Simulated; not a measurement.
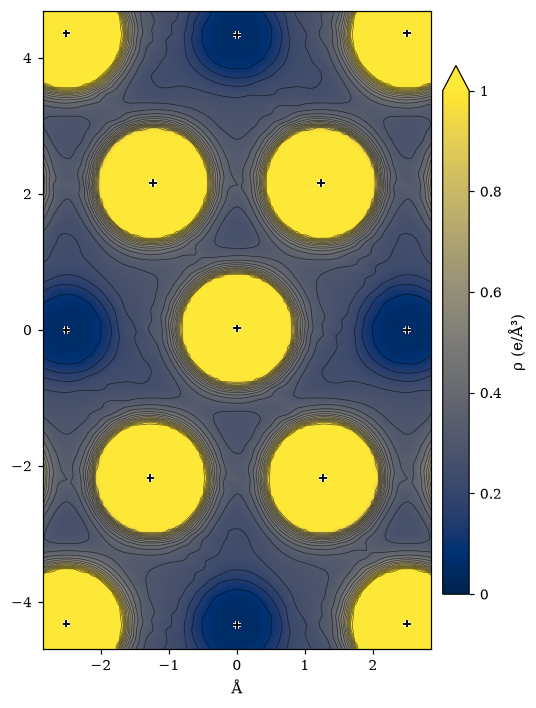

The valence electron density on a plane through atoms (crosses mark nuclei in the plane).

Level of theory: DFT r2SCAN, scalar-relativistic, plane waves, PAW.

Candidates:
A. YSi$_{2}$Ir$_{2}$, a = 4.03 Å, b = 4.03 Å, c = 9.61 Å, α = 90.00°, β = 90.00°, γ = 90.00°. Space group P4/nmm; changed on purpose from its base cell (volume × 0.94, shape and atoms relaxed); computed pressure about 14 GPa in this cell; computed without spin polarisation.
B. AlNi$_{3}$, a = 5.01 Å, b = 5.01 Å, c = 4.04 Å, α = 90.00°, β = 90.00°, γ = 120.00°. Space group P6₃/mmc; a structure from a database of computed crystals, not necessarily the ambient phase; spin-polarised.
C. FeCo$_{3}$, a = 3.54 Å, b = 3.54 Å, c = 3.54 Å, α = 90.00°, β = 90.00°, γ = 90.00°. Space group Pm-3m; a structure from a database of computed crystals, not necessarily the ambient phase; spin-polarised.

### Which system is this?

Candidate B: AlNi$_{3}$ on the (001) plane of the conventional cell, which holds Al and Ni. Ni–Ni (2.47 Å): the density is about 0.35 e/Å³ at the midpoint. Al–Ni (2.51 Å): ρ is about 0.3 e/Å³ halfway.

Timing: 3 timed runs behind this (inputs of 4 to 10 atoms) took 70 s to 4.1 min of wall time each, on 1 to 2 threads of virtual AMD Turin (Zen 5). Of these: r2SCAN fixed-volume relaxation (10 atoms), 70 s on 2 threads; r2SCAN single point (4 atoms), 4.1 min on one thread. Each time covers all that its run computed. The hosts were shared with other jobs. The program was a development build.
